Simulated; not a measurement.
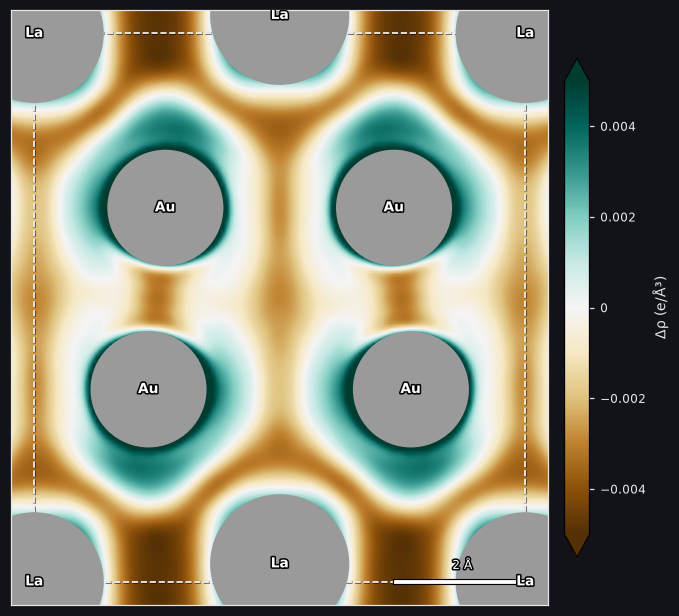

LaAu2: difference of two self-consistent densities at the same geometry, ρ(r2SCAN) − ρ(PBE), on the (100) plane of the conventional cell. Grey discs cover the cores, where the PAW densities can't be compared. Cores are masked to 1.0 Å (La) and 0.9 Å (Au).

Space group Imma. Spin-orbit coupling, left out here, splits and shifts the levels of such heavy elements, by tenths of an eV up to several eV. The cell comes from a database of computed structures, not from a measurement.

Both runs: unnamed code, scalar-relativistic, plane waves and PAW, same cutoff, k-points and PAW files (made with PBE).

What differs between the two levels of theory?

Against PBE, and outside the masked cores, the largest gain lies at the edge of the masked core of Au, and the largest loss, 0.005 e/Å³, lies 1.9 Å from a lanthanum nucleus and 2.3 Å from a gold one.
- Bader charges are La +1.58 and Au −0.79 e with PBE and La +1.66 and Au −0.83 e with r2SCAN. Among metals such charges hang on how the charge between the atoms is shared out.
- At this volume the pressure is 2 GPa with PBE and 0 GPa with r2SCAN.

Of two timed runs behind this (inputs of 6 atoms), the shorter took 95 s of wall time and the longer 2.2 min, on 2 threads of Arm Neoverse N1. Launch command: `dft run input.yaml --threads 2 --pin off --max-ram 4096MiB --backend cpu --events-out ev --progress --plain --runs-dir out`. The hosts were shared, and the program was a development build.
